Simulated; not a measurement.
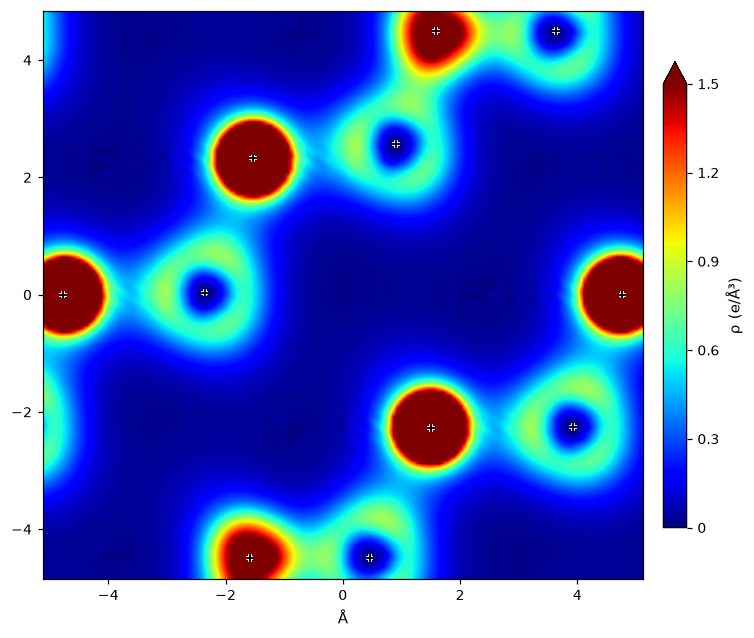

The valence charge density (pseudo) on a plane through atoms (crosses mark nuclei in the plane).

The calculation used DFT PBE, scalar-relativistic, plane waves, PAW.

Candidates:
A. Ga₁₅P₁₆C (cell with a defect), a = 9.54 Å, b = 9.54 Å, c = 9.54 Å, α = 109.47°, β = 109.47°, γ = 109.47°. Spin-polarised.
B. Ti₉VO₂₀ (cell with a defect), a = 7.72 Å, b = 7.72 Å, c = 7.72 Å, α = 102.18°, β = 113.24°, γ = 113.24°. Spin-polarised.
C. LuSi₃₁ (cell with a defect), a = 9.47 Å, b = 9.47 Å, c = 9.47 Å, α = 109.47°, β = 109.47°, γ = 109.47°. Spin-polarised.

**Which system is this?**

Candidate A: Ga₁₅P₁₆C on the (011̄) plane of the calculation cell, which holds C, Ga and P. P–C (2.04 Å): ρ at the midpoint is about 0.76 e/Å³. Ga–P (2.41 Å): ρ is about 0.48 e/Å³ halfway.

Time and hardware: 3 timed runs behind this (PBE relaxation; inputs of 30 to 32 atoms) took 38 to 67 s of wall time each, on 8 threads of Arm Neoverse V1 or Arm Neoverse V2. The hosts were shared, and the program was a development build.
